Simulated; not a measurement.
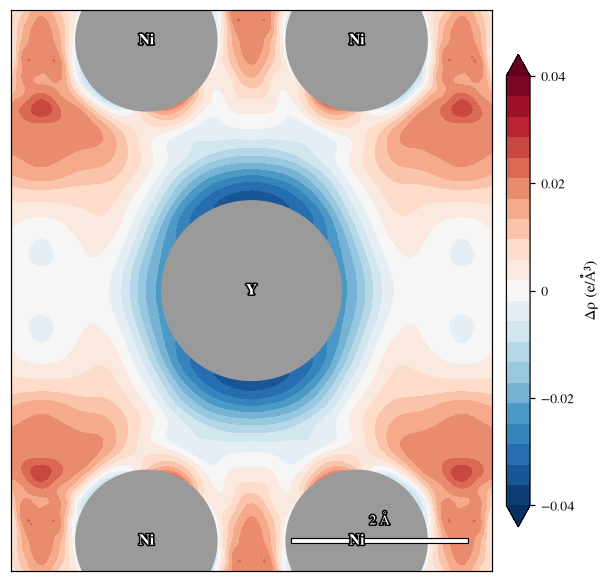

Figure 1: YNi₅. Bonding charge density, ρ(crystal) − Σ ρ(neutral atoms): a map on the (011) plane of the conventional cell, with grey discs over the atomic cores. Cores are masked to 1.0 Å (Y) and 0.8 Å (Ni).

Space group P6/mmm; the calculation finds a residual pressure of about −7 GPa at this fixed cell; spin-polarised. Net moment 1.5 μB in the 6-atom cell of the calculation; not all magnetic orders were tried.

The calculation used DFT PBEsol, scalar-relativistic, plane waves, PAW.

The plotted fields are those of the smooth pseudo-waves, so they aren't physical inside the PAW spheres.

### Describe the bonding charge.

Ni–Ni (2.44 Å): Δρ is +0.02 e/Å³ at the midpoint.
- Ni–Y (2.82 Å): Δρ is about zero at the midpoint (this contact isn't in the plane drawn).
- Over the whole cell, outside the masked cores, the largest gain lies at the edge of the masked core of Ni, and the largest loss, 0.05 e/Å³, lies 1.3 Å from an yttrium nucleus.
- The rearranged charge, half the integral of |Δρ|, is about 0.11 e an atom.
- Bader charges: Y +1.64 and Ni −0.33 e. Among metals such charges hang on how the charge between the atoms is shared out.

Run time: 50 s on 2 threads of Arm Neoverse V2, with other jobs on the host, peak memory 0.73 GiB.
